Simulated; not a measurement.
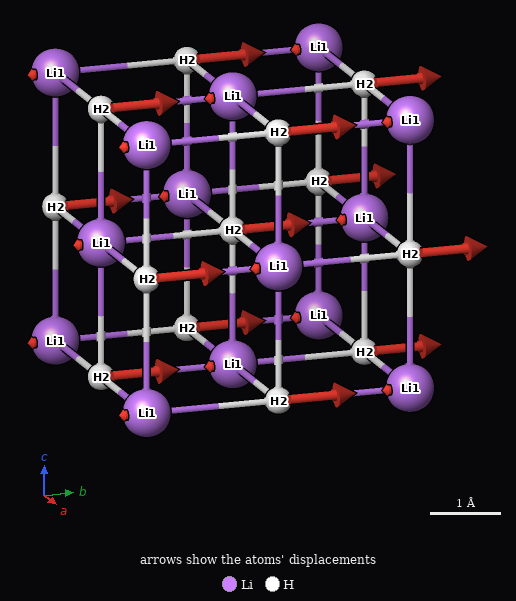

The lowest optical mode of crystalline LiH, space group Fm-3m (No. 225), at the zone centre. Displacements are drawn as red arrows; their common scale and sign are arbitrary. The picture is a ball-and-stick view of the conventional cell (4 times the calculation's cell), seen slightly off an axis. Lengths and directions refer to the drawn axes.

The calculation used DFT PBE, scalar-relativistic, plane waves, PAW. Settings: plane-wave cutoff 420 eV; k-point mesh 10 × 10 × 10; occupations fixed; no spin polarisation.

Frequencies are those without the non-analytic (LO–TO) term.

**Is the structure stable against all modes at this point?**

Yes: this softest mode has a real frequency, and so have all others here. That speaks for this wave vector alone: the rest of the zone isn't judged here. This is the T₁u mode (triply degenerate; one member of the set is drawn) at 585 cm⁻¹, the only optical level, infrared-active by symmetry. The H sublattice moves against the Li sublattice, along b; it stretches short H–Li bonds (2.00 Å); the kinetic energy is shared as H 87 %, Li 13 %. Its infrared intensity is 82 (D/Å)²/amu for the set. The value is the transverse one; the longitudinal partner lies at 1080 cm⁻¹.

Cost: the PBE phonon run behind this took 13 s (wall time) on one thread of Intel Xeon Platinum 8259CL (Skylake/Cascade Lake), with a peak memory of 0.49 GiB. Launch command: `dft run input.yaml --threads 1 --pin off --max-ram 3072MiB --backend cpu --events-out ev --progress --plain --runs-dir out`. The host was shared, so the time is rough. The program was a development build.
